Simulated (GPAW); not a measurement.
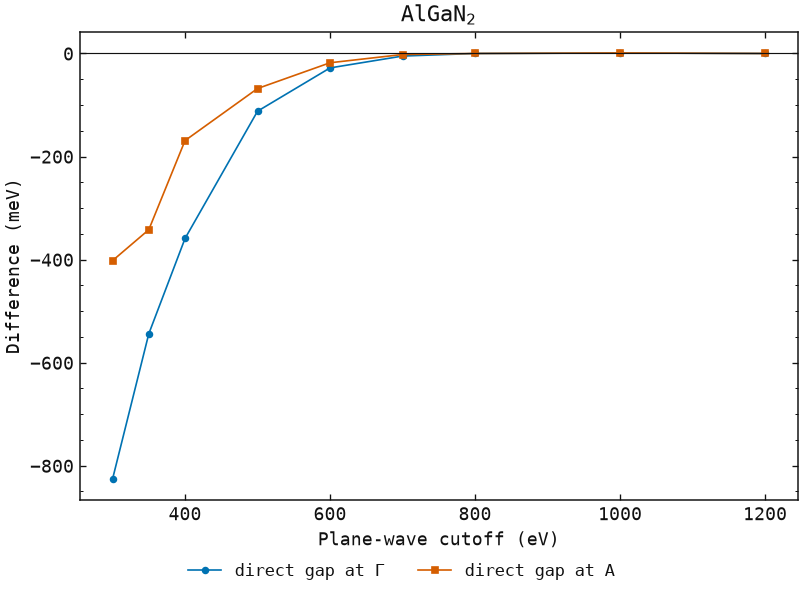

Gaps of AlGaN₂, space group P3m1, 4 atoms in the cell (a = 3.145 Å, c = 5.097 Å (hexagonal axes)) as the plane-wave cutoff is raised, all else fixed. The plot shows differences from the last run. The cell is at 10 GPa in PBE. Method: PBE, GPAW PAW data sets (gpaw-data 1.2.1), no spin polarisation, no spin-orbit coupling, 7×7×4 k mesh, Fermi-Dirac smearing of 0.05 eV (GPAW).

Which plane-wave cutoff is enough for 10 meV?

The direct gap at Γ starts −826 meV from the last run and stays within 10 meV of it from 700 eV on. The direct gap at A starts −402 meV from the last run and stays within 10 meV of it from 700 eV on.

```csv
plane-wave cutoff,direct gap at Γ (eV),direct gap at A (eV)
300 eV,2.147,4.837
350 eV,2.429,4.897
400 eV,2.614,5.070
500 eV,2.861,5.171
600 eV,2.945,5.221
700 eV,2.968,5.237
800 eV,2.973,5.239
1000 eV,2.974,5.240
1200 eV,2.973,5.239
```

LDA, GGA and most meta-GGA functionals understate gaps. The cell comes from a database of computed structures, and whether it is the stable form of this composition wasn't checked. The potentials hold the d shell of Ga in the core, which widens gaps.

Timing: 9 timed runs behind this took 6.5 to 34 s of wall time each (median 12 s), on one thread of Arm Neoverse V2. The hosts were shared with other jobs.
